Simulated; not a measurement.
Consider Ir.

```
CELL_PARAMETERS angstrom
2.78907 0.00000 0.00000
-1.39454 2.41541 0.00000
0.00000 0.00000 4.34249
ATOMIC_POSITIONS crystal
Ir 0.66667 0.33333 0.75000
Ir 0.33333 0.66667 0.25000
```

Space group P6₃/mmc; a cell that goes back to a database of computed crystals (as listed there, or changed since), not necessarily the ambient phase; computed pressure about −8 GPa in this cell; computed without spin polarisation.

These are results of DFT r2SCAN, scalar-relativistic, plane waves, PAW, not measurements.

> What can the converged valence pseudo-density and electron localisation function tell about the bonding?

Ir–Ir (2.79 Å): ρ at the midpoint is about 0.39 e/Å³; the ELF is about 0.35 at the midpoint: no localised pair shows between them.

> Does the calculation make it a metal, or give it a gap?

It is gapless in this calculation (a metal or semimetal).

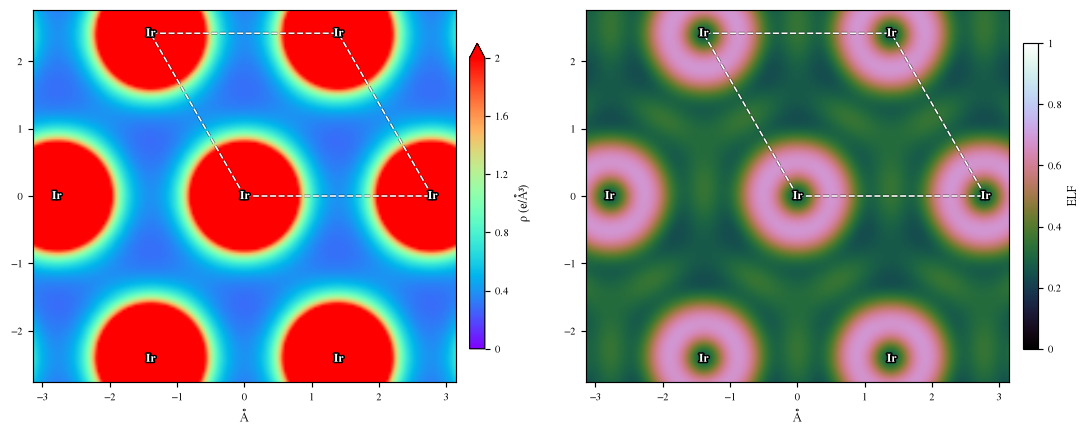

Computed valence pseudo-density and electron localisation function on the (001) plane of the conventional cell, in this order. 

Core electrons are frozen (PAW), and the valence fields are smoothed inside the atomic spheres.

A run of the r2SCAN single point behind this (2 atoms in its input) took 88 s (wall time) on one thread of AMD EPYC (Zen 3), with a peak memory of 0.59 GiB. Command: `dft run input.yaml --threads 1 --pin off --max-ram 2560MiB --backend cpu --events-out ev --progress --plain --runs-dir out`. The host was shared with other jobs. The program was a development build.
